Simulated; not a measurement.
# Calculations on Si

**1. Relaxation**

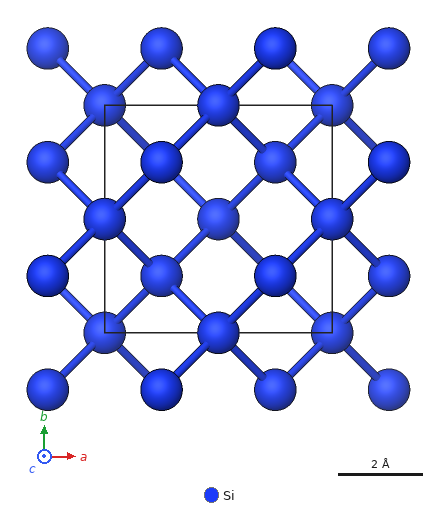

This is the input geometry for a relaxation of crystalline Si (set up in Fd-3m). The picture is a ball-and-stick view of the conventional cell (4 times the calculation's cell), seen along the c axis. Lengths and directions refer to the drawn axes.

Computed with DFT PBE, scalar-relativistic, plane waves, PAW.

Input file:
```yaml
crystal:
  lattice:
    - [0.0, 2.72185119, 2.72185119]
    - [2.72185119, 0.0, 2.72185119]
    - [2.72185119, 2.72185119, 0.0]
  atoms:
    - { symbol: Si, position: [0.75, 0.75, 0.75] }
    - { symbol: Si, position: [0.5, 0.5, 0.5] }
basis:
  ecutwfc: 420
kpoints:
  mp_grid: { grid: [8, 8, 8] }
hamiltonian:
  xc: pbe
scf:
  occupations: { method: gaussian, width: 0.02 }
output:
  forces: true
  stress: true
  eigenvalues: true
  write_density: true
  write_potential: true
  elf: true
  volumetric_format: npy
relax:
  adjacent_minimum: "off"
  f_tol: 0.005
  max_steps: 80
  cell: { stress_tol: 0.05 }
```

Run as
```bash
dft run input.yaml --threads 8 --pin off --max-ram 20480MiB --backend cpu --events-out ev --progress --plain --runs-dir out
```

Q: Predict the outcome.

A: After 2 accepted moves (3 points after the start) the energy has fallen by 1.2 meV per atom. All forces vanish by symmetry, so only the cell relaxes. Pressure: 1.34 GPa at the start and 0.01 GPa at the end. At 1 point the geometry stayed and the basis and grid were re-selected for the new cell (energy shift of less than 0.05 meV per atom at most each time). The atoms keep their places relative to the cell (all moves are under 0.005 Å). The drawn cell changes as follows: a = b = c 5.444 → 5.470 Å (+0.5 %); the volume changes by +1.5 %. Some distances before and after: Si1–Si2 2.357 → 2.369 Å. The space group stays Fd-3m (No. 227). Cost: 0.65 s on 8 threads of Arm Neoverse V2, with other jobs on the host, peak memory 0.3 GiB.

**2. Relaxation**

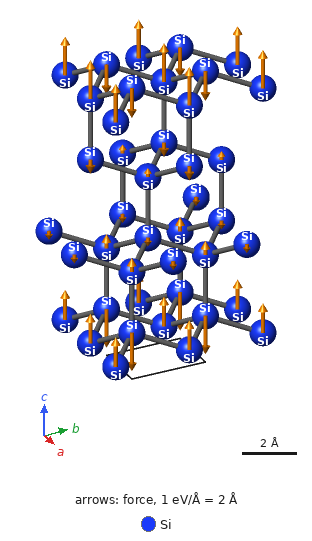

Starting geometry of a slab of composition Si (cut from the Fd-3m phase) with the computed forces as orange arrows. The picture is a ball-and-stick view of the cell of the calculation, outlined in the plane, without the vacuum, seen slightly off an axis.

Case: (1 1 1) slab, atoms relaxed. The slab is the (1 1 1) face of Si.

These are results of an electronic-structure code, DFT PBE, scalar-relativistic, plane waves, PAW, not measurements. Set-up: plane-wave cutoff 420 eV; k-point mesh 9 × 9 × 1; occupations gaussian; smearing width 0.05 eV; no spin polarisation; dipole correction; atoms relaxed in a fixed cell; force threshold 0.02 eV/Å; at most 60 steps.

Is this structure relaxed? If not, where do the atoms go?

Answer. It isn't relaxed: the largest force vector, on Si atoms, is 0.74 eV/Å. The final displacements follow the starting forces only in part (cosine between the two patterns 0.75). The largest moves relative to the layer's centre, 0.11 Å, are those of Si atoms. The lattice vectors keep their values. Near-neighbour distances that change, for instance: Si–Si 2.369 → 2.328 Å, Si–Si 2.369 → 2.403 Å, Si–Si 2.369 → 2.379 Å. Among the angles between lasting bonds that change: Si–Si–Si 109.5° → 106.4°, Si–Si–Si 109.5° → 112.4°. Over 3 geometry steps the energy falls by 80.3 meV per cell of the calculation. Largest force component: 0.74 eV/Å at the start, 0.0028 eV/Å at the end. Cost: 12 s on 4 threads of Arm Neoverse V1 (shared host), peak memory 0.58 GiB.

**3. A change**

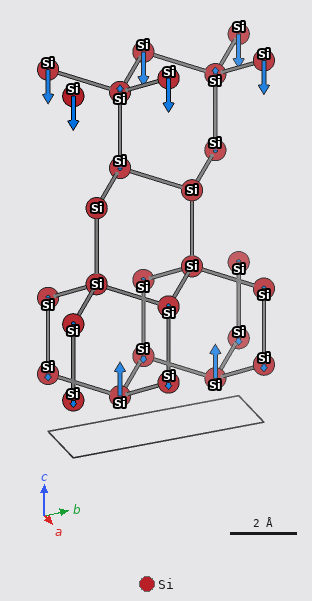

A (1 1 1) slab of Si as cut from the relaxed bulk. The blue arrows show how the atoms are displaced, magnified 10 times. A ball-and-stick model of the 1 × 2 repeat of the cell, outlined in the plane, without the vacuum, seen slightly off an axis.

Computed with DFT PBE, scalar-relativistic, plane waves, PAW. (plane-wave cutoff 420 eV; occupations gaussian; no spin polarisation) The k-mesh is chosen for each cell (8×8×8, 9×9×1). Smearing widths differ between the runs.

**Describe the change and its computed effect.**

The atoms of the slab are relaxed at the bulk's in-plane cell. The surface energy (mean of the two faces) falls from 1.61 to 1.56 J/m². The top spacing, between the Si and Si planes, goes from 0.79 to 0.66 Å (−16.8 %), the bottom one (Si to Si) from 0.79 to 0.66 Å (−16.8 %). The work function of the top face goes from 4.84 to 4.70 eV. The cell doesn't change. The largest moves relative to the layer's centre, 0.11 Å, are those of Si atoms. Among the bonded contacts that change: Si–Si 2.369 → 2.328 to 2.403 Å.

**4. Path**

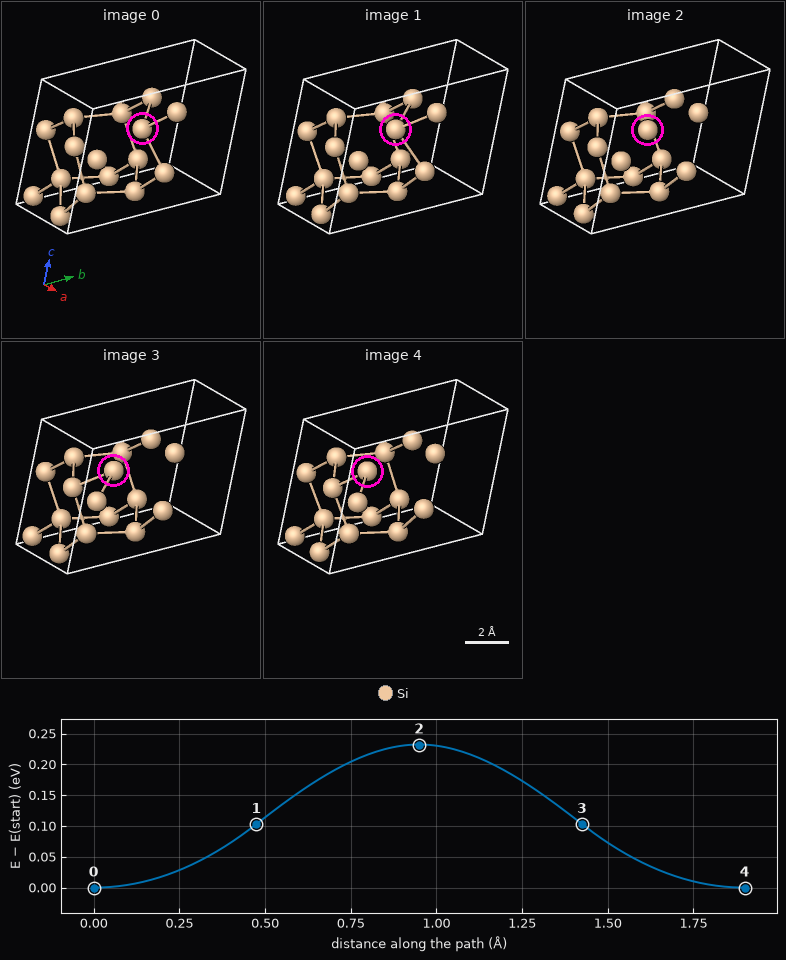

A nudged-elastic-band calculation for a defect cell of composition Si (cell charge −2) (15 atoms in the cell). Images are numbered from 0 (start) to 4 (end). Style: ball-and-stick. Shown: the reduced simulation cell (origin moved), slightly off an axis. The moving atom is ringed, with any periodic copies. Lengths and directions refer to the drawn axes. Bonds to atoms that aren't drawn are left out.

The calculation used an electronic-structure code, DFT PBEsol, scalar-relativistic, plane waves, PAW. Run with plane-wave cutoff 420 eV; k-point mesh 3 × 3 × 3; Gaussian smearing 0.02 eV; 3 movable images; climbing image.

Q: What happens along the path, and what is the barrier?

A: The two ends have the same energy, and the highest point, image 2, lies 0.232 eV above the start. A Si atom travels furthest, 1.82 Å from end to end, along [1 −3 1], on a straight line. At the highest image its nearest neighbour (Si) is 2.82 Å away, against 2.42 Å at the start, and the surrounding atoms stand up to 0.04 Å off the mean of their end positions. Breaking: 3 Si–Si (2.42 → 3.40 Å). Forming: 3 Si–Si (3.40 → 2.42 Å). The band converged in 3 iterations. The largest component of the band force went from 0.4 to 0.016 eV/Å. The climbing image converged on the top of the path. Its curvatures weren't checked.

Limits of the set-up: the periodic images lie only 7.7 Å apart, so the values are limited by the cell's size; the cell is charged, on a uniform background, and energies carry no finite-size correction.

Cost: 57 s on 4 threads of Arm Neoverse V2, on a shared host, peak memory 1.3 GiB.
